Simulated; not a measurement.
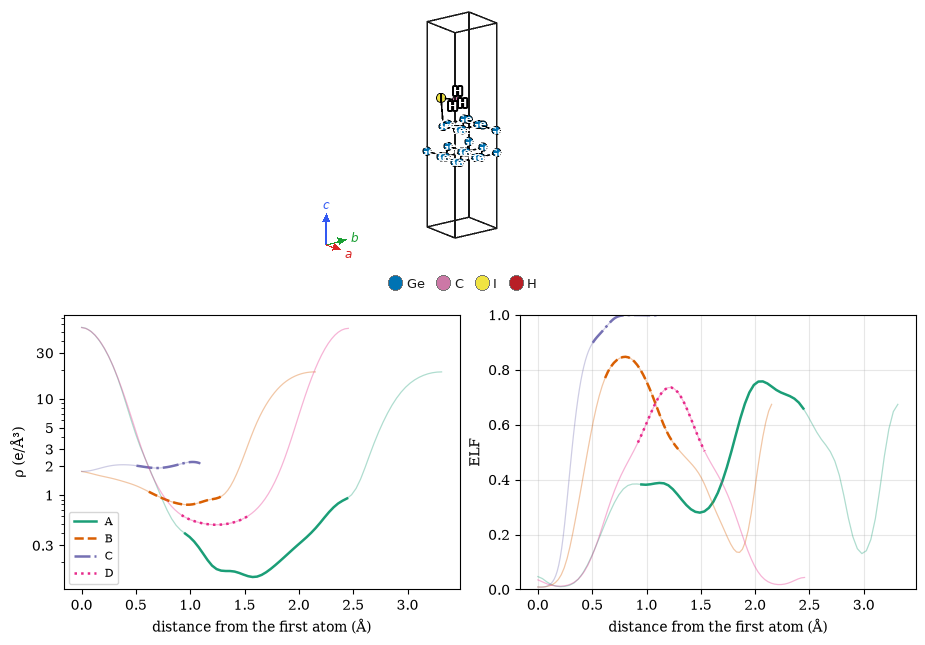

Figure 1: Ge16H3CI (slab). Valence pseudo-density and ELF along straight lines between neighbouring atoms. Thin, pale parts lie inside the atomic spheres. The structure is drawn too.

These are results of DFT PBE+D3(BJ), scalar-relativistic, plane waves, PAW, not measurements.

In a PAW calculation such maps are meaningful between the atoms, not at the nuclei.

```cif
data_structure
_symmetry_space_group_name_H-M 'P 1'
_symmetry_Int_Tables_number 1
_cell_length_a 8.0601
_cell_length_b 8.0601
_cell_length_c 23.9215
_cell_angle_alpha 90.000
_cell_angle_beta 90.000
_cell_angle_gamma 120.000
_cell_volume 1345.87
loop_
_atom_site_label
_atom_site_type_symbol
_atom_site_fract_x
_atom_site_fract_y
_atom_site_fract_z
_atom_site_occupancy
Ge1 Ge 0.66667 0.33333 0.33443 1
Ge2 Ge 0.66667 0.83333 0.33443 1
Ge3 Ge 0.16667 0.33333 0.33443 1
Ge4 Ge 0.16667 0.83333 0.33443 1
Ge5 Ge 0.50000 0.50000 0.36882 1
Ge6 Ge 0.50000 0.00000 0.36882 1
Ge7 Ge 0.00000 0.50000 0.36882 1
Ge8 Ge 0.00000 0.00000 0.36882 1
Ge9 Ge 0.00635 0.49352 0.47685 1
Ge10 Ge 0.99500 0.98604 0.47658 1
Ge11 Ge 0.51198 0.50227 0.47750 1
Ge12 Ge 0.51174 0.98834 0.47750 1
Ge13 Ge 0.84157 0.65827 0.51375 1
Ge14 Ge 0.84257 0.16293 0.51234 1
Ge15 Ge 0.33664 0.65781 0.51250 1
Ge16 Ge 0.33782 0.15842 0.50029 1
C1 C 0.60723 0.27663 0.63950 1
I1 I 0.29927 0.13323 0.63833 1
H1 H 0.64876 0.18464 0.61711 1
H2 H 0.65909 0.41343 0.61787 1
H3 H 0.65193 0.29619 0.68323 1
```

Q: Which curve belongs to which contact (C–H, C–I, Ge–Ge and Ge–I)? The first atom named is at distance zero.

A: Curve A: Ge–I (3.31 Å): the density is about 0.15 e/Å³ at the midpoint; the ELF peaks at about 0.75 in the valence shell of I, 1.2 Å from its nucleus, and drops to about 0.30 between the two atoms. Curve B: C–I (2.15 Å): the density is about 0.83 e/Å³ at the midpoint; the ELF peaks at about 0.85 between the atoms. Curve C: C–H (1.09 Å): ρ at the midpoint is about 2 e/Å³; the ELF climbs to about 1 towards the hydrogen, as it does in any bond to H: a covalent bond by its length. Curve D: Ge–Ge (2.45 Å): ρ is about 0.49 e/Å³ halfway; the ELF peaks at about 0.75 between the atoms.

Timing: the PBE+D3(BJ) relaxation behind this (21 atoms in its input) took 7 min on 4 threads of Intel Xeon Platinum 8488C (Sapphire Rapids), with a peak memory of 3.9 GiB. The command was `dft run input.yaml --threads 4 --pin off --max-ram 10240MiB --backend cpu --events-out ev --progress --plain --runs-dir out`. The host was shared, so the time is rough. The program was a development build.
